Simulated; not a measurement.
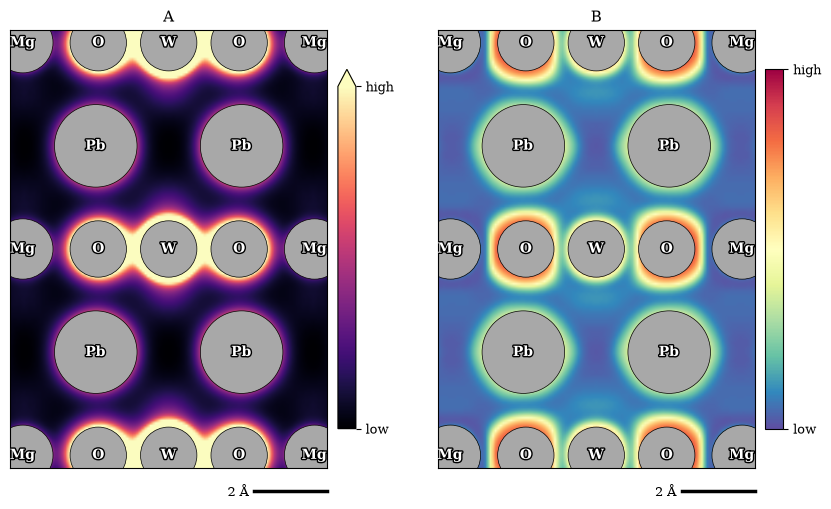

MgPb$_{2}$WO$_{6}$: 2 fields on the (110) plane of the conventional cell, with unlabelled colour scales. Grey discs cover the atomic cores.

Space group Fm-3m; a cell that goes back to a database of computed crystals (as listed there, or changed since), not necessarily the ambient phase.

Computed with DFT PBEsol, scalar-relativistic, plane waves, PAW.

```
Mg Pb W O
1.0
     7.94818    0.00000    0.00000
     0.00000    7.94818    0.00000
     0.00000    0.00000    7.94818
Mg Pb W O
4 8 4 24
Direct
  0.50000 0.00000 0.00000
  0.00000 0.50000 0.00000
  0.00000 0.00000 0.50000
  0.50000 0.50000 0.50000
  0.75000 0.25000 0.25000
  0.25000 0.75000 0.25000
  0.25000 0.25000 0.75000
  0.75000 0.75000 0.75000
  0.25000 0.25000 0.25000
  0.75000 0.75000 0.25000
  0.75000 0.25000 0.75000
  0.25000 0.75000 0.75000
  0.00000 0.00000 0.00000
  0.50000 0.50000 0.00000
  0.50000 0.00000 0.50000
  0.00000 0.50000 0.50000
  0.50000 0.25850 0.00000
  0.00000 0.75850 0.00000
  0.00000 0.25850 0.50000
  0.50000 0.75850 0.50000
  0.00000 0.00000 0.24150
  0.50000 0.50000 0.24150
  0.50000 0.00000 0.74150
  0.00000 0.50000 0.74150
  0.50000 0.00000 0.25850
  0.00000 0.50000 0.25850
  0.00000 0.00000 0.75850
  0.50000 0.50000 0.75850
  0.24150 0.00000 0.00000
  0.74150 0.50000 0.00000
  0.74150 0.00000 0.50000
  0.24150 0.50000 0.50000
  0.00000 0.24150 0.00000
  0.50000 0.74150 0.00000
  0.50000 0.24150 0.50000
  0.00000 0.74150 0.50000
  0.75850 0.00000 0.00000
  0.25850 0.50000 0.00000
  0.25850 0.00000 0.50000
  0.75850 0.50000 0.50000
```

### The panels show electron localisation function and valence pseudo-density in some order. Assign them.

Panel A: valence pseudo-density. Panel B: electron localisation function. From the grid: W–O (1.92 Å): ρ at the midpoint is about 1.1 e/Å³; the ELF peaks at about 0.80 in the valence shell of O, 0.6 Å from its nucleus, and drops to about 0.25 between the two atoms. Mg–O (2.05 Å): the density is about 0.35 e/Å³ at the midpoint; the ELF peaks at about 0.85 in the valence shell of O, 0.6 Å from its nucleus, and is about 0.30 at the midpoint (a closed-shell, largely ionic contact).

The PBEsol cell relaxation behind this (10 atoms in its input) took 17 s of wall time on 2 threads of Arm Neoverse V2, with a peak memory of 0.49 GiB. The command was `dft run input.yaml --threads 2 --pin off --max-ram 5120MiB --backend cpu --events-out ev --progress --plain --runs-dir out`. The host was shared, and the program was a development build.
